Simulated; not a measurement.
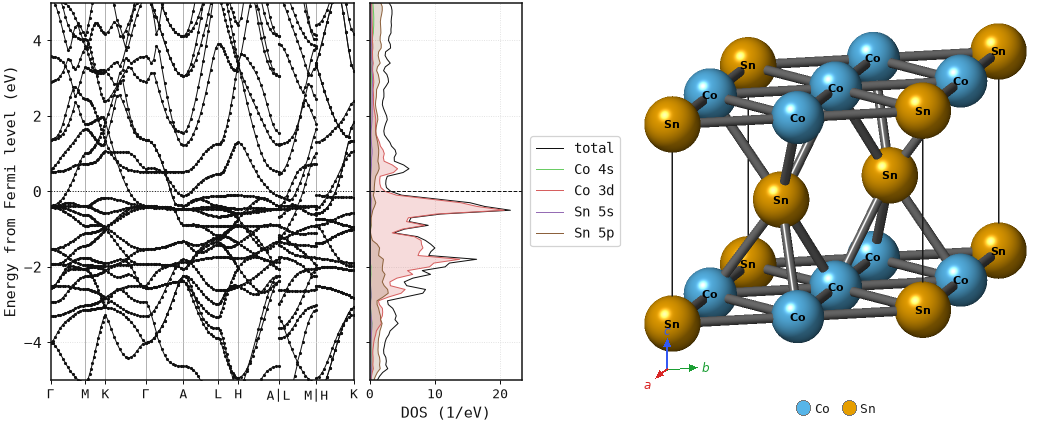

Band structure and density of states, beside the structure. Energies are counted from the Fermi level. The partial curves are projected on Löwdin-orthogonalised atomic shells.

Calculation on CoSn, space group P6/mmm (No. 191), 6 atoms in the cell.

DFT PBE, scalar-relativistic, plane waves, PAW, no spin polarisation, 9×9×8 k mesh, 420 eV cutoff.

**Does this material conduct, going by its bands?**

A metal: 4 bands cross the Fermi level along this path.

**Where is the tallest peak in the window, and which states make it?**

The tallest peak in the window is at −0.5 eV; by projected weight it is Co 3d almost alone.

**Which levels at K lie nearest to the Fermi level?**

At K the nearest levels lie 0.16 eV below and 1.06 eV above the Fermi level.

**What is the density of states at the Fermi level?**

The density of states at the Fermi level isn't well fixed here: it changes fast, and within 0.3 eV it runs from 2.4 to 15 per eV and cell.

The run has no spin polarisation, so a magnetic state may lie lower.

Run time: a run of the PBE single point behind this (6 atoms in its input) took 2 min of wall time on one thread of AMD EPYC 7R32 (Zen 2). Launch command: `dft run input.yaml --threads 1 --pin off --max-ram 2560MiB --backend cpu --events-out ev --progress --plain --runs-dir out`. The host was shared with other jobs. The program was a development build.
